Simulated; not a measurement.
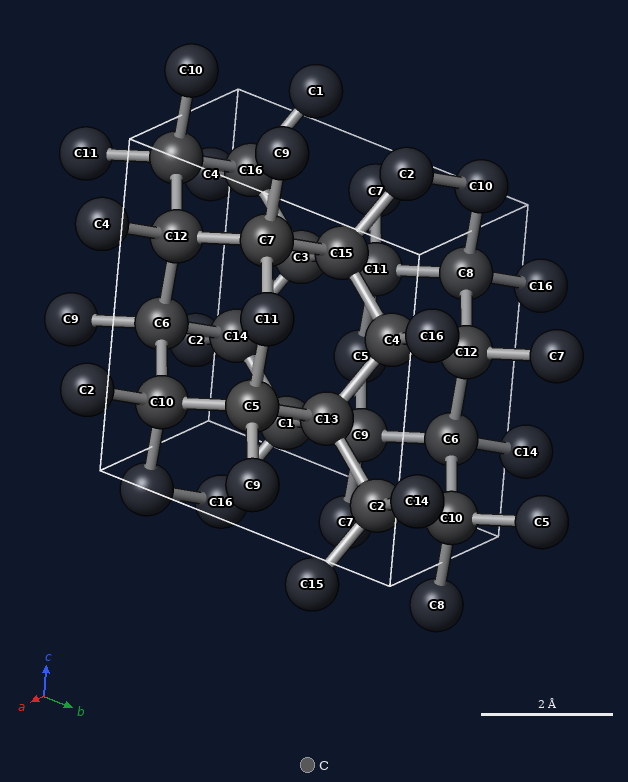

Fig. 1: The input geometry (ball-and-stick view of the cell of the calculation, seen slightly off an axis; neighbours outside the cell are drawn fainter; atoms are numbered from 1 in the order of the input).

# C: molecular dynamics (part 1 of 2)

- system: C (P6₃/mmc, 16 atoms in the cell)
- method: DFT PBE, scalar-relativistic, plane waves, PAW

The structure derives from an entry of the Crystallography Open Database. The run did not end well. It belongs to a series of runs on one base structure; here: dynamics (npt_langevin) at 1200 K, volume × 1.04. Figures and captions count atoms from 1; the log counts them from 0 in places.

### Input
```yaml
crystal:
  lattice:
    - [-1.2776440803, 2.2129444611, -4.1727983206]
    - [-1.2776440803, 2.2129444611, 4.1727983206]
    - [5.1105763213, -1.0e-10, 0.0]
  atoms:
    - { symbol: C, position: [0.3020833333, 0.3645833333, 0.1666666667] }
    - { symbol: C, position: [0.8020833333, 0.8645833333, 0.1666666667] }
    - { symbol: C, position: [0.3020833333, 0.3645833333, 0.6666666667] }
    - { symbol: C, position: [0.8020833333, 0.8645833333, 0.6666666667] }
    - { symbol: C, position: [0.8854166667, 0.4479166667, 0.3333333333] }
    - { symbol: C, position: [0.3854166667, 0.9479166667, 0.3333333333] }
    - { symbol: C, position: [0.8854166667, 0.4479166667, 0.8333333333] }
    - { symbol: C, position: [0.3854166667, 0.9479166667, 0.8333333333] }
    - { symbol: C, position: [0.1145833333, 0.5520833333, 0.1666666667] }
    - { symbol: C, position: [0.6145833333, 0.0520833333, 0.1666666667] }
    - { symbol: C, position: [0.1145833333, 0.5520833333, 0.6666666667] }
    - { symbol: C, position: [0.6145833333, 0.0520833333, 0.6666666667] }
    - { symbol: C, position: [0.6979166667, 0.6354166667, 0.3333333333] }
    - { symbol: C, position: [0.1979166667, 0.1354166667, 0.3333333333] }
    - { symbol: C, position: [0.6979166667, 0.6354166667, 0.8333333333] }
    - { symbol: C, position: [0.1979166667, 0.1354166667, 0.8333333333] }
basis:
  ecutwfc: 420
kpoints:
  mp_grid: { grid: [2, 2, 2], shift: [0.5, 0.5, 0.5] }
hamiltonian:
  xc: pbe
scf:
  occupations: { method: fermi_dirac, width: 0.1034 }
  lower_state_search: "off"
  convergence: { dr2_threshold: 1.0e-07 }
output:
  forces: true
  stress: true
md:
  timestep: 2.0
  n_steps: 106
  ensemble: npt_langevin
  temperature: 1200.0
  initial_velocities: maxwell_boltzmann
  seed: 72378
  friction: 0.02
  pressure: 10.0
```

Run on 4 threads of an x86-64 CPU, shared host.

Command:
```bash
dft run input.yaml --threads 4 --pin off --max-ram 5120MiB --backend cpu --events-out ev --progress --plain --runs-dir out
```

### What the program printed
```
Warning: md: disabling space-group detection — thermal motion breaks the input geometry's symmetry, so no spatial operation reduces the k-mesh or symmetrises the density; time reversal is kept, so that k and −k are solved as one point where they differ and the mesh holds both, and exact exchange and, on two spinor components, a DFT+U term hold to it where the run has them: on two components no moment then forms, and a state that bears one, which a typed moment (crystal.atoms[].spin; refused beside efield: under a hybrid functional) reaches, can lie lower, under hf by electronvolts; crystal.symmetry.detect: false (a key that needs symmetry detection or time reversal refuses this as the deck is read) with time_reversal: false beside it drops time reversal too
Warning: md.ensemble: scf.convergence.dr2_threshold = 1e-7 eV (the SCF's general default) is looser than the 8e-8 eV advised for a trajectory that moves its cell on the stress, at its friction, temperature and timestep (5e-9 eV for each atom of the cell: 16). What an SCF threshold leaves in a stress goes as its square root, and in the free energy as the threshold itself, and one threshold admits the most on a small cell: of the crystals measured, under no hybrid functional and no lock of the moments, on runs that ended without the residual-converged pass, on stresses that held no estimate of that error, the worst erred by over 100 MPa in a component at 1e-7 eV an atom and by under 5 at 1e-10. Set scf.convergence.dr2_threshold to 8e-8 eV or tighter. The threshold is an SCF's pass mark: one that does not reach it within its budget of iterations ends unconverged, or closes short of it on a stop that the run arms, and scf.convergence.dr2_threshold's page says what that costs each kind of run
Engine: dft, x86_64-unknown-linux-gnu
Pseudopotentials: kind: paw
Pseudopotential: C, paw, valence charge 4, recommended cutoff 420 eV (normal), C.paw
Functional definition: PBE
  parameter kappa = 0.804
  parameter beta = 0.06672455060314922
  exchange = pbe_x(kappa = kappa, mu = beta*pi^2/3)
  correlation = pbe_c(beta = beta)
Crystal: 16 atoms, lattice volume = 94.384 Å³
Basis set: ecut = 420 eV (smoothed over ±3.9 %; plane waves to 440.7 eV, density to 1762.7 eV), 2021 PW (Γ), exchange–correlation on 72×72×72 points (8 copies of the dense FFT grid, shifted against one another)
Bands: 48, of which v1, the nominal top of the filled ones, is band 32 counted from 1 (31 counted from 0)
Symmetry: 1 space group operations
k-points: 4 of 8 (time reversal used)
Non-local potential: C, projectors of the file, l = 0: 2, l = 1: 2, l = 2: 1
PAW form: soft (Blöchl's): semilocal exchange-correlation on the pseudo side does not see the compensation charge
PAW one-centre angular grid: C, 110 points (default); XC on 64 Gauss nodes
Initial density: superposition of atomic densities (neutral atoms: chi_scale 0, normalization atom), corrected by the library's trained network
Initial wavefunctions: pseudopotential atomic-orbital guess
Functional: x = pbe(κ = 0.804, μ = 0.2195149727645171), c = pbe(β = 0.06672455060314922)
SCF iter   1: F=—  HF=-4012.615942 eV  |F-HF|=—  |Δ(HF+E_count)|=         —  Δρ=4.06e-3  dr2=6.26e-3  ethr=1.77e-3  ⟨swp⟩=5.5  Hψ=832  notcnv=0  defer=2
preconditioner: auto → Resta (q_TF=auto, 2.557 Å⁻¹)  ε∞=4.4  [insulator: Δε(μ)=5.150 eV  Ē_g=16.475 eV  σ=0.103 eV  W_gap=1.00  n_scr=18 (ndim 8)  ℏωp=30.6 eV  f_vac=0.000  D(μ)=0.00/eV (n_scr^D=0)  ε∞_Penn≈4.4]
SCF iter   2: F=—  HF=-4012.616273 eV  |F-HF|=—  |Δ(HF+E_count)|=   3.31e-4  Δρ=2.25e-3  dr2=1.92e-3  ethr=9.79e-6  ⟨swp⟩=1.0  Hψ=224  notcnv=0  defer=2
SCF iter   3: F=—  HF=-4012.616455 eV  |F-HF|=—  |Δ(HF+E_count)|=   1.82e-4  Δρ=1.61e-4  dr2=1.06e-5  ethr=3.00e-6  ⟨swp⟩=2.0  Hψ=231  notcnv=0  defer=2
SCF iter   4: F=—  HF=-4012.616433 eV  |F-HF|=—  |Δ(HF+E_count)|=   2.16e-5  Δρ=4.89e-5  dr2=1.08e-6  ethr=1.66e-8  ⟨swp⟩=2.0  Hψ=276  notcnv=0  defer=2
iter 5 did not close the SCF: its close was put off for the readings that it lacked (scf_convergence_deferred on its scf_iter line)
SCF iter   5: F=-4012.616434 eV  HF=-4012.616434 eV  |F-HF|=3.39e-8  |Δ(HF+E_count)|=   1.15e-6  Δρ=1.07e-5  dr2=9.78e-8  ethr=1.69e-9  ⟨swp⟩=2.0  Hψ=275  notcnv=0  defer=2
SCF iter   6: F=-4012.616434 eV  HF=-4012.616434 eV  |F-HF|=2.86e-9  |Δ(HF+E_count)|=   2.73e-9  Δρ=3.32e-6  dr2=7.09e-9  ethr=1.53e-10  ⟨swp⟩=2.5  Hψ=604  notcnv=0
SCF 1 converged in 6 iterations: F = -4012.616434 eV  dr2 = 7.09e-9
  greatest PAW one-centre occupation: 0.640 electrons in one spin orbital (limit 2), on the C atom at site 12 (counted from 0), in its partial waves of l = 0
md step     0: t =     0.00 fs  T =  1125.0 K  F+E_penalty+E_count = -4012.61643422 eV  E_kin = 2.326680 eV  conserved = -4004.86901085 eV  P_inst = -10.7185 GPa  V = 94.3839 Å³  selection 1  (6 SCF iters)
Crystal: 16 atoms, lattice volume = 94.352 Å³
Initial density: handed on by an earlier stage of this run
Initial wavefunctions: those handed on with the density
iter 1 solved again at ethr=1.08e-4 eV; its pass at ethr=3.10e-3 eV (dr2=6.88e-2 eV) is discarded
SCF iter   1: F=—  HF=-4012.319332 eV  |F-HF|=—  |Δ(HF+E_count)|=         —  Δρ=1.12e-2  dr2=7.00e-2  ethr=1.08e-4  ⟨swp⟩=2.8  Hψ=1147  notcnv=0
preconditioner: auto → Resta (q_TF=auto, 2.557 Å⁻¹)  ε∞=4.5  [insulator: Δε(μ)=5.038 eV  Ē_g=16.449 eV  σ=0.103 eV  W_gap=1.00  n_scr=18 (ndim 8)  ℏωp=30.6 eV  f_vac=0.000  D(μ)=0.00/eV (n_scr^D=0)  ε∞_Penn≈4.5]
SCF iter   2: F=—  HF=-4012.303649 eV  |F-HF|=—  |Δ(HF+E_count)|=   1.57e-2  Δρ=5.69e-3  dr2=1.55e-2  ethr=1.08e-4  ⟨swp⟩=2.0  Hψ=275  notcnv=0
SCF iter   3: F=—  HF=-4012.299727 eV  |F-HF|=—  |Δ(HF+E_count)|=   3.92e-3  Δρ=6.68e-4  dr2=2.33e-4  ethr=2.42e-5  ⟨swp⟩=2.5  Hψ=296  notcnv=0
SCF iter   4: F=—  HF=-4012.299721 eV  |F-HF|=—  |Δ(HF+E_count)|=   6.11e-6  Δρ=1.72e-4  dr2=2.02e-5  ethr=3.65e-7  ⟨swp⟩=2.0  Hψ=288  notcnv=0
SCF iter   5: F=—  HF=-4012.299676 eV  |F-HF|=—  |Δ(HF+E_count)|=   4.42e-5  Δρ=3.52e-5  dr2=1.14e-6  ethr=3.15e-8  ⟨swp⟩=2.2  Hψ=309  notcnv=0
SCF iter   6: F=-4012.299677 eV  HF=-4012.299677 eV  |F-HF|=7.65e-9  |Δ(HF+E_count)|=   2.36e-7  Δρ=1.03e-5  dr2=8.59e-8  ethr=1.56e-10  ⟨swp⟩=4.8  Hψ=598  notcnv=0
SCF 2 converged in 6 iterations: F = -4012.299677 eV  dr2 = 8.59e-8
  greatest PAW one-centre occupation: 0.643 electrons in one spin orbital (limit 2), on the C atom at site 6 (counted from 0), in its partial waves of l = 0
md step     1: t =     2.00 fs  T =  1078.2 K  F+E_penalty+E_count = -4012.29967662 eV  E_kin = 2.229796 eV  conserved = -4004.86487697 eV  P_inst = -10.0066 GPa  V = 94.3516 Å³  selection 1  (6 SCF iters)
[... from here on the SCF iterations and repeated set-up lines of each step are left out, up to the last step ...]
SCF 3 converged in 6 iterations: F = -4011.502079 eV  dr2 = 8.12e-8
md step     2: t =     4.00 fs  T =   809.1 K  F+E_penalty+E_count = -4011.50207871 eV  E_kin = 1.673385 eV  conserved = -4004.83706594 eV  P_inst = -8.7446 GPa  V = 94.3073 Å³  selection 1  (6 SCF iters)
SCF 4 converged in 6 iterations: F = -4010.690638 eV  dr2 = 6.62e-8
md step     3: t =     6.00 fs  T =   417.6 K  F+E_penalty+E_count = -4010.69063821 eV  E_kin = 0.863658 eV  conserved = -4004.81178286 eV  P_inst = -7.9126 GPa  V = 94.2754 Å³  selection 1  (6 SCF iters)
SCF 5 converged in 6 iterations: F = -4010.272319 eV  dr2 = 3.93e-8
md step     4: t =     8.00 fs  T =   295.5 K  F+E_penalty+E_count = -4010.27231938 eV  E_kin = 0.611053 eV  conserved = -4004.80923930 eV  P_inst = -7.3462 GPa  V = 94.2291 Å³  selection 1  (6 SCF iters)
SCF 6 converged in 5 iterations: F = -4010.355552 eV  dr2 = 7.38e-8
md step     5: t =    10.00 fs  T =   335.3 K  F+E_penalty+E_count = -4010.35555151 eV  E_kin = 0.693397 eV  conserved = -4004.81490587 eV  P_inst = -7.3450 GPa  V = 94.1344 Å³  selection 1  (5 SCF iters)
SCF 7 converged in 5 iterations: F = -4010.845467 eV  dr2 = 8.60e-8
md step     6: t =    12.00 fs  T =   560.7 K  F+E_penalty+E_count = -4010.84546728 eV  E_kin = 1.159520 eV  conserved = -4004.83566327 eV  P_inst = -7.5077 GPa  V = 93.9856 Å³  selection 1  (5 SCF iters)
SCF 8 converged in 6 iterations: F = -4011.435688 eV  dr2 = 4.56e-9
md step     7: t =    14.00 fs  T =   844.8 K  F+E_penalty+E_count = -4011.43568835 eV  E_kin = 1.747224 eV  conserved = -4004.85859272 eV  P_inst = -7.4530 GPa  V = 93.8232 Å³  selection 1  (6 SCF iters)
SCF 9 converged in 5 iterations: F = -4011.736335 eV  dr2 = 5.86e-8
md step     8: t =    16.00 fs  T =   973.2 K  F+E_penalty+E_count = -4011.73633476 eV  E_kin = 2.012652 eV  conserved = -4004.86404781 eV  P_inst = -6.9085 GPa  V = 93.6652 Å³  selection 1  (5 SCF iters)
SCF 10 converged in 6 iterations: F = -4011.612255 eV  dr2 = 6.52e-9
md step     9: t =    18.00 fs  T =   774.8 K  F+E_penalty+E_count = -4011.61225455 eV  E_kin = 1.602434 eV  conserved = -4004.84491972 eV  P_inst = -6.1096 GPa  V = 93.5174 Å³  selection 1  (6 SCF iters)
SCF 11 converged in 6 iterations: F = -4011.322788 eV  dr2 = 9.91e-8
md step    10: t =    20.00 fs  T =   689.4 K  F+E_penalty+E_count = -4011.32278752 eV  E_kin = 1.425689 eV  conserved = -4004.82955403 eV  P_inst = -4.6525 GPa  V = 93.3583 Å³  selection 1  (6 SCF iters)
SCF 12 converged in 5 iterations: F = -4011.150294 eV  dr2 = 9.17e-8
md step    11: t =    22.00 fs  T =   646.6 K  F+E_penalty+E_count = -4011.15029383 eV  E_kin = 1.337254 eV  conserved = -4004.82150743 eV  P_inst = -3.6757 GPa  V = 93.2145 Å³  selection 1  (5 SCF iters)
SCF 13 converged in 6 iterations: F = -4011.216804 eV  dr2 = 5.54e-9
md step    12: t =    24.00 fs  T =   698.7 K  F+E_penalty+E_count = -4011.21680353 eV  E_kin = 1.444998 eV  conserved = -4004.83121565 eV  P_inst = -3.4586 GPa  V = 93.1077 Å³  selection 1  (6 SCF iters)
SCF 14 converged in 6 iterations: F = -4011.349129 eV  dr2 = 7.46e-9
md step    13: t =    26.00 fs  T =   831.0 K  F+E_penalty+E_count = -4011.34912869 eV  E_kin = 1.718586 eV  conserved = -4004.85021933 eV  P_inst = -3.3957 GPa  V = 93.0082 Å³  selection 1  (6 SCF iters)
SCF 15 converged in 5 iterations: F = -4011.300505 eV  dr2 = 5.81e-8
md step    14: t =    28.00 fs  T =   836.7 K  F+E_penalty+E_count = -4011.30050502 eV  E_kin = 1.730427 eV  conserved = -4004.85579150 eV  P_inst = -3.2153 GPa  V = 92.9143 Å³  selection 1  (5 SCF iters)
SCF 16 converged in 6 iterations: F = -4011.085452 eV  dr2 = 7.43e-9
md step    15: t =    30.00 fs  T =   737.8 K  F+E_penalty+E_count = -4011.08545240 eV  E_kin = 1.525817 eV  conserved = -4004.84184390 eV  P_inst = -2.7818 GPa  V = 92.8219 Å³  selection 1  (6 SCF iters)
SCF 17 converged in 6 iterations: F = -4010.835352 eV  dr2 = 8.22e-9
md step    16: t =    32.00 fs  T =   621.9 K  F+E_penalty+E_count = -4010.83535245 eV  E_kin = 1.286113 eV  conserved = -4004.83546426 eV  P_inst = -1.9441 GPa  V = 92.6887 Å³  selection 1  (6 SCF iters)
SCF 18 converged in 6 iterations: F = -4010.712062 eV  dr2 = 6.76e-9
md step    17: t =    34.00 fs  T =   572.3 K  F+E_penalty+E_count = -4010.71206196 eV  E_kin = 1.183686 eV  conserved = -4004.83213469 eV  P_inst = -0.6036 GPa  V = 92.4849 Å³  selection 1  (6 SCF iters)
SCF 19 converged in 5 iterations: F = -4010.799442 eV  dr2 = 8.29e-8
md step    18: t =    36.00 fs  T =   568.4 K  F+E_penalty+E_count = -4010.79944159 eV  E_kin = 1.175625 eV  conserved = -4004.83454370 eV  P_inst = 0.6713 GPa  V = 92.2550 Å³  selection 1  (5 SCF iters)
SCF 20 converged in 5 iterations: F = -4010.995969 eV  dr2 = 4.93e-8
md step    19: t =    38.00 fs  T =   613.5 K  F+E_penalty+E_count = -4010.99596902 eV  E_kin = 1.268834 eV  conserved = -4004.83920035 eV  P_inst = 1.8766 GPa  V = 92.0393 Å³  selection 1  (5 SCF iters)
SCF 21 converged in 6 iterations: F = -4011.256798 eV  dr2 = 4.62e-8
md step    20: t =    40.00 fs  T =   692.5 K  F+E_penalty+E_count = -4011.25679758 eV  E_kin = 1.432223 eV  conserved = -4004.84050097 eV  P_inst = 2.9467 GPa  V = 91.8200 Å³  selection 1  (6 SCF iters)
SCF 22 converged in 5 iterations: F = -4011.553198 eV  dr2 = 4.54e-8
md step    21: t =    42.00 fs  T =   978.4 K  F+E_penalty+E_count = -4011.55319832 eV  E_kin = 2.023476 eV  conserved = -4004.85418427 eV  P_inst = 4.2486 GPa  V = 91.6057 Å³  selection 1  (5 SCF iters)
SCF 23 converged in 6 iterations: F = -4011.689495 eV  dr2 = 9.11e-9
md step    22: t =    44.00 fs  T =  1137.1 K  F+E_penalty+E_count = -4011.68949500 eV  E_kin = 2.351687 eV  conserved = -4004.86540607 eV  P_inst = 5.3754 GPa  V = 91.3979 Å³  selection 1  (6 SCF iters)
SCF 24 converged in 6 iterations: F = -4011.543768 eV  dr2 = 7.66e-9
md step    23: t =    46.00 fs  T =  1117.8 K  F+E_penalty+E_count = -4011.54376846 eV  E_kin = 2.311877 eV  conserved = -4004.86246387 eV  P_inst = 6.4495 GPa  V = 91.1772 Å³  selection 1  (6 SCF iters)
SCF 25 converged in 6 iterations: F = -4011.218200 eV  dr2 = 7.81e-9
md step    24: t =    48.00 fs  T =   936.5 K  F+E_penalty+E_count = -4011.21820022 eV  E_kin = 1.936738 eV  conserved = -4004.84885640 eV  P_inst = 7.3254 GPa  V = 90.9518 Å³  selection 1  (6 SCF iters)
SCF 26 converged in 6 iterations: F = -4010.892992 eV  dr2 = 6.19e-9
md step    25: t =    50.00 fs  T =   839.3 K  F+E_penalty+E_count = -4010.89299164 eV  E_kin = 1.735714 eV  conserved = -4004.84707578 eV  P_inst = 8.4989 GPa  V = 90.7183 Å³  selection 1  (6 SCF iters)
SCF 27 converged in 5 iterations: F = -4010.595943 eV  dr2 = 5.10e-8
md step    26: t =    52.00 fs  T =   901.2 K  F+E_penalty+E_count = -4010.59594333 eV  E_kin = 1.863775 eV  conserved = -4004.85038013 eV  P_inst = 9.9963 GPa  V = 90.5087 Å³  selection 1  (5 SCF iters)
SCF 28 converged in 5 iterations: F = -4010.368643 eV  dr2 = 4.87e-8
md step    27: t =    54.00 fs  T =   801.7 K  F+E_penalty+E_count = -4010.36864313 eV  E_kin = 1.657962 eV  conserved = -4004.85374593 eV  P_inst = 10.8763 GPa  V = 90.3430 Å³  selection 1  (5 SCF iters)
SCF 29 converged in 5 iterations: F = -4010.262083 eV  dr2 = 6.24e-8
md step    28: t =    56.00 fs  T =   707.3 K  F+E_penalty+E_count = -4010.26208348 eV  E_kin = 1.462794 eV  conserved = -4004.85094549 eV  P_inst = 11.8084 GPa  V = 90.1823 Å³  selection 1  (5 SCF iters)
SCF 30 converged in 5 iterations: F = -4010.311910 eV  dr2 = 8.52e-8
md step    29: t =    58.00 fs  T =   841.2 K  F+E_penalty+E_count = -4010.31190957 eV  E_kin = 1.739837 eV  conserved = -4004.85729777 eV  P_inst = 13.0032 GPa  V = 90.0211 Å³  selection 1  (5 SCF iters)
SCF 31 converged in 7 iterations: F = -4010.484433 eV  dr2 = 6.48e-9
md step    30: t =    60.00 fs  T =   990.1 K  F+E_penalty+E_count = -4010.48443277 eV  E_kin = 2.047662 eV  conserved = -4004.85895897 eV  P_inst = 14.0267 GPa  V = 89.8632 Å³  selection 1  (7 SCF iters)
SCF 32 converged in 6 iterations: F = -4010.726768 eV  dr2 = 9.10e-9
md step    31: t =    62.00 fs  T =  1095.2 K  F+E_penalty+E_count = -4010.72676788 eV  E_kin = 2.264965 eV  conserved = -4004.85986758 eV  P_inst = 15.0805 GPa  V = 89.7024 Å³  selection 1  (6 SCF iters)
SCF 33 converged in 6 iterations: F = -4010.969210 eV  dr2 = 8.83e-9
md step    32: t =    64.00 fs  T =  1097.0 K  F+E_penalty+E_count = -4010.96921009 eV  E_kin = 2.268722 eV  conserved = -4004.86801297 eV  P_inst = 15.6807 GPa  V = 89.5868 Å³  selection 1  (6 SCF iters)
SCF 34 converged in 5 iterations: F = -4011.055132 eV  dr2 = 5.68e-8
md step    33: t =    66.00 fs  T =  1135.7 K  F+E_penalty+E_count = -4011.05513250 eV  E_kin = 2.348886 eV  conserved = -4004.85817088 eV  P_inst = 16.2277 GPa  V = 89.5200 Å³  selection 1  (5 SCF iters)
SCF 35 converged in 6 iterations: F = -4011.086736 eV  dr2 = 1.44e-8
md step    34: t =    68.00 fs  T =  1142.1 K  F+E_penalty+E_count = -4011.08673579 eV  E_kin = 2.361992 eV  conserved = -4004.85859981 eV  P_inst = 16.4453 GPa  V = 89.4582 Å³  selection 1  (6 SCF iters)
SCF 36 converged in 6 iterations: F = -4011.109506 eV  dr2 = 1.93e-8
md step    35: t =    70.00 fs  T =  1140.9 K  F+E_penalty+E_count = -4011.10950615 eV  E_kin = 2.359464 eV  conserved = -4004.87216459 eV  P_inst = 16.3248 GPa  V = 89.4110 Å³  selection 1  (6 SCF iters)
SCF 37 converged in 5 iterations: F = -4010.961266 eV  dr2 = 8.09e-8
md step    36: t =    72.00 fs  T =  1027.0 K  F+E_penalty+E_count = -4010.96126550 eV  E_kin = 2.123910 eV  conserved = -4004.86383517 eV  P_inst = 16.0509 GPa  V = 89.3725 Å³  selection 1  (5 SCF iters)
SCF 38 converged in 6 iterations: F = -4010.768313 eV  dr2 = 5.93e-9
md step    37: t =    74.00 fs  T =   979.1 K  F+E_penalty+E_count = -4010.76831346 eV  E_kin = 2.024884 eV  conserved = -4004.85948461 eV  P_inst = 16.0679 GPa  V = 89.3229 Å³  selection 1  (6 SCF iters)
SCF 39 converged in 5 iterations: F = -4010.582512 eV  dr2 = 6.91e-8
md step    38: t =    76.00 fs  T =   916.4 K  F+E_penalty+E_count = -4010.58251198 eV  E_kin = 1.895201 eV  conserved = -4004.85374925 eV  P_inst = 16.3878 GPa  V = 89.2493 Å³  selection 1  (5 SCF iters)
SCF 40 converged in 5 iterations: F = -4010.456635 eV  dr2 = 6.85e-8
md step    39: t =    78.00 fs  T =   720.8 K  F+E_penalty+E_count = -4010.45663507 eV  E_kin = 1.490663 eV  conserved = -4004.84251021 eV  P_inst = 16.4092 GPa  V = 89.1794 Å³  selection 1  (5 SCF iters)
SCF 41 converged in 6 iterations: F = -4010.592862 eV  dr2 = 6.10e-8
md step    40: t =    80.00 fs  T =   877.9 K  F+E_penalty+E_count = -4010.59286164 eV  E_kin = 1.815635 eV  conserved = -4004.86589204 eV  P_inst = 16.6120 GPa  V = 89.1575 Å³  selection 1  (6 SCF iters)
SCF 42 converged in 5 iterations: F = -4010.764670 eV  dr2 = 5.86e-8
```

Run time: the PBE dynamics run behind this (16 atoms in its input) was stopped at its time limit after 2 min of wall time on 4 threads (processor not recorded). The program was a development build.
